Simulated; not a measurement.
Input

```
crystal:
  lattice:
    - [6.4302767645, -1.9113123715, 0.0089298886]
    - [6.4302767645, 1.9113123715, 0.0089298886]
    - [-0.0526601199, 0.0, 3.9676240083]
  atoms:
    - { symbol: Nb, position: [0.8532943959, 0.8532943959, 0.9358163654] }
    - { symbol: Nb, position: [0.1467056041, 0.1467056041, 0.0641836346] }
    - { symbol: O, position: [0.8511362004, 0.8511362004, 0.4869321001] }
    - { symbol: O, position: [0.1488637996, 0.1488637996, 0.5130678999] }
    - { symbol: O, position: [0.0, 0.0, 0.0] }
    - { symbol: O, position: [0.6848722915, 0.6848722915, 0.0040066769] }
    - { symbol: O, position: [0.3151277085, 0.3151277085, 0.9959933231] }
basis:
  ecutwfc: 420
kpoints:
  mp_grid: { grid: [8, 8, 8] }
hamiltonian:
  xc: pbesol
scf:
  occupations: { method: gaussian, width: 0.02 }
output:
  forces: true
  stress: true
  eigenvalues: true
  write_density: true
  write_potential: true
  elf: true
  volumetric_format: npy
relax:
  adjacent_minimum: "off"
  f_tol: 0.005
  max_steps: 80
  cell: { stress_tol: 0.05 }
```

Command:

```sh
dft run input.yaml --threads 2 --pin off --max-ram 5120MiB --backend cpu --events-out ev --progress --plain --runs-dir out
```

Below, planes, directions and counts refer to the conventional cell (a = 12.87 Å, b = 3.82 Å, c = 3.96 Å, α = 90.00°, β = 90.66°, γ = 90.00°).

The fields are those of the run's last geometry, not of the input's.

Space group C2/m; a cell that goes back to a database of computed crystals (as listed there, or changed since), not necessarily the ambient phase.

The calculation used DFT PBEsol, scalar-relativistic, plane waves, PAW.

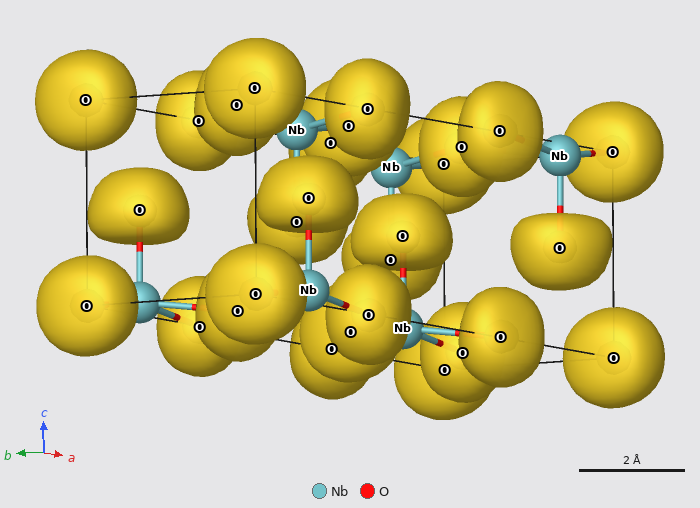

Nb$_{2}$O$_{5}$. Isosurface of the ELF at 0.65 (yellow), seen at an oblique angle. Only the valence region is drawn (cores and ρ < 0.01 e/Å³ removed). Sticks mark near contacts.

In a PAW calculation such maps are meaningful between the atoms, not at the nuclei.

### Describe the localisation domains.

The ELF exceeds this value in ten regions wrapped around O (the valence shell of each), counted in one cell of 14 atoms. Any copies at cell faces, edges or corners count once. Profiles from the grid: Nb–O (1.78 Å): the ELF peaks at about 0.80 in the valence shell of O, 0.5 Å from its nucleus, and drops to about 0.30 between the two atoms. Nb–O (1.90 Å): the ELF peaks at about 0.80 in the valence shell of O, 0.5 Å from its nucleus, and drops to about 0.25 between the two atoms (no shared electron pair shows on this line).

### Does the calculation give a band gap?

It is gapped, with a Kohn–Sham gap of 2.2 eV at the computed k-points (the band edges may lie off the mesh, which would make the gap smaller).

Cost: a run of the PBEsol cell relaxation behind this (7 atoms in its input) took 2.4 min of wall time on 2 threads of Intel Xeon at 2.7 GHz, with a peak memory of 0.7 GiB. The host was shared, so the time is rough. The program was a development build.
